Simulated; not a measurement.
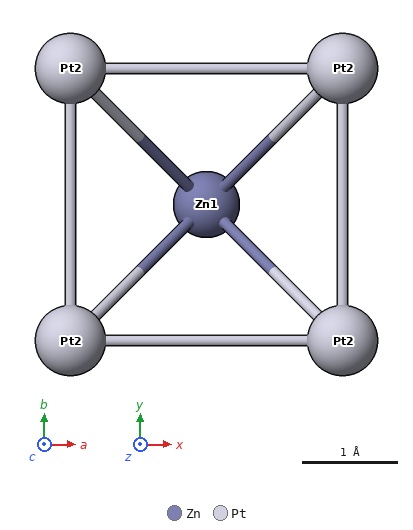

A crystal of ZnPt (P4/mmm): the cell is strained in shear in the xy plane, with the atoms kept at their fractional coordinates. x, y and z are the Cartesian axes of the input. The picture shows the reference cell. Style: ball-and-stick. Shown: the cell of the calculation, along the c axis.

Computed with an electronic-structure code, DFT PBEsol, scalar-relativistic, plane waves, PAW. Settings: plane-wave cutoff 420 eV; k-point mesh 16 × 16 × 14; occupations gaussian; smearing width 0.15 eV; no spin polarisation. Energies (free energies at the smearing named) are counted from the cell as listed in its source, which wasn't relaxed.

The input:
```yaml
crystal:
  lattice:
    - [2.864, 0.0, 0.0]
    - [0.0, 2.864, 0.0]
    - [0.0, 0.0, 3.51]
  atoms:
    - { symbol: Zn, position: [0.5, 0.5, 0.5] }
    - { symbol: Pt, position: [0.0, 0.0, 0.0] }
basis:
  ecutwfc: 420
kpoints:
  mp_grid: { grid: [16, 16, 14] }
hamiltonian:
  xc: pbesol
scf:
  occupations: { method: gaussian, width: 0.15 }
output:
  forces: true
  stress: true
  eigenvalues: true
  write_density: true
  write_potential: true
  elf: true
  volumetric_format: npy
```

Launched with:
```bash
dft run input.yaml --threads 1 --pin off --max-ram 2560MiB --backend cpu --events-out ev --progress --plain --runs-dir out
```

Give the energy at each point (the strain: −0.0200, −0.0150, −0.0100, −0.0050, 0.0000, 0.0025, 0.0050, 0.0075, 0.0100, 0.0125, 0.0150, 0.0175, 0.0200).

Answer.
| engineering shear strain | energy change (meV/atom) |
| --- | --- |
| −0.0200 | 0.94 |
| −0.0150 | 0.53 |
| −0.0100 | 0.23 |
| −0.0050 | 0.06 |
| 0.0000 | 0.00 |
| 0.0025 | 0.01 |
| 0.0050 | 0.06 |
| 0.0075 | 0.13 |
| 0.0100 | 0.23 |
| 0.0125 | 0.37 |
| 0.0150 | 0.53 |
| 0.0175 | 0.72 |
| 0.0200 | 0.94 |

Points that are alike by symmetry were computed once.

The lowest computed point lies at the strain 0.00 (0.00 meV/atom). At the ends of the scan the energy is 0.94 meV/atom (−0.02) and 0.94 meV/atom (0.02). The unrelaxed reference is under a pressure of −5.9 GPa. The distortion takes the space group from P4/mmm to Cmmm. At the strain −0.02 the cell of the drawing goes γ 90.0° → 91.1°.

The computed profile (hollow markers are points alike by symmetry):

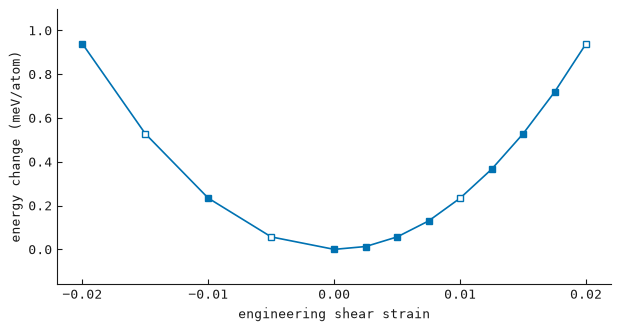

Time and hardware: 9 of the runs behind this (PBEsol single point; inputs of 2 atoms) took 10 to 19 s of wall time each (median 14 s), on one thread of Arm Neoverse V1 or Arm Neoverse V2. The hosts were shared, so the times are rough. The program was a development build.
